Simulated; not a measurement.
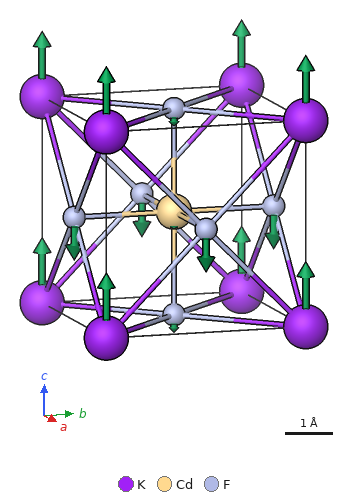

Phonons of crystalline KCdF3, space group Pm-3m (No. 221), at the zone centre. The optical levels lie at 31i (×3), 48 (×3), 127 (×3), 394 (×3) cm⁻¹. One mode is drawn. The green arrows are the displacements of the atoms (eigenvector over the root of the mass), of arbitrary overall length and sign. The picture is a ball-and-stick view of the cell of the calculation, seen slightly off an axis.

These are results of DFT PBE, scalar-relativistic, plane waves, PAW, not measurements. Set-up: plane-wave cutoff 420 eV; k-point mesh 6 × 6 × 6; occupations gaussian; smearing width 0.05 eV; no spin polarisation.

Frequencies are those without the non-analytic (LO–TO) term.

To which level does it belong?

Answer. The level at 31i cm⁻¹. This is the T₁u mode (triply degenerate; one member of the set is drawn), the lowest optical level, infrared-active by symmetry. All motion is along c; the kinetic energy is shared as K 65 %, F 34 %, Cd 1 %. The frequency is imaginary, so the structure is unstable against this distortion. Freezing in the drawn pattern lowers the space group from Pm-3m to P4mm (No. 99).

Time and hardware: the PBE phonon run behind this needed 19 s (wall time) on 2 threads of Arm Neoverse V1, with a peak memory of 0.43 GiB. Launch command: `dft run input.yaml --threads 2 --pin off --max-ram 5120MiB --backend cpu --events-out ev --progress --plain --runs-dir out`. The host was shared, so the time is rough. The program was a development build.
